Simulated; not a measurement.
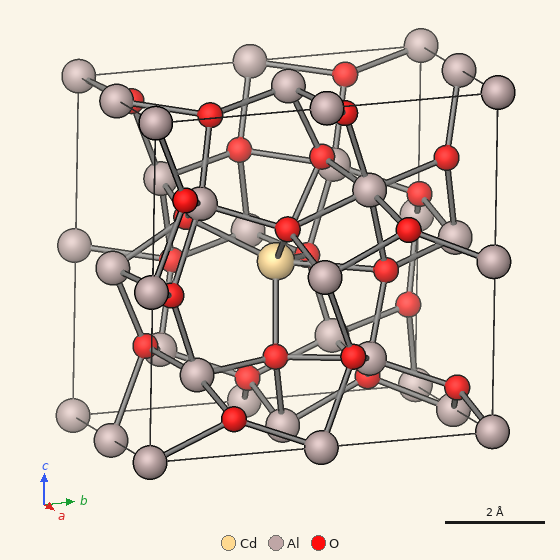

This ball-and-stick model is shown from a general direction. The wireframe shows the supercell. The host is Al2O3, in a cell of 40 sites, and the cell carries a charge of -1.

Q: What defect is present?

A: Cadmium on an aluminium site (a substitutional impurity). It is bonded to six O at about 2.0 to 2.3 Å. Not all metal-metal contacts are counted.

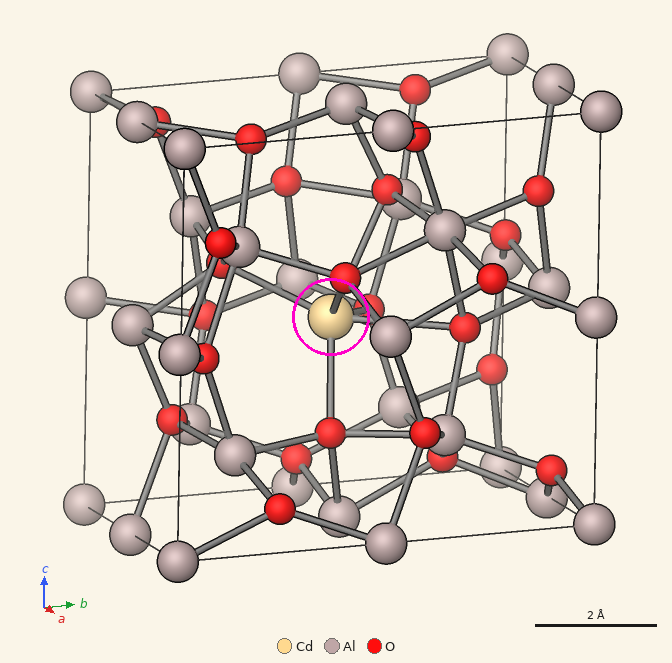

The same cell with a ring at the defect's site.

The atoms were relaxed in the host's cell with DFT PBEsol, scalar-relativistic, plane waves, PAW.

Cost: the PBEsol relaxation behind this (40 atoms in its input) took 14 s of wall time on 8 threads of Arm Neoverse V2, with a peak memory of 0.71 GiB. The machine was shared, so the time is rough. The program was a development build.
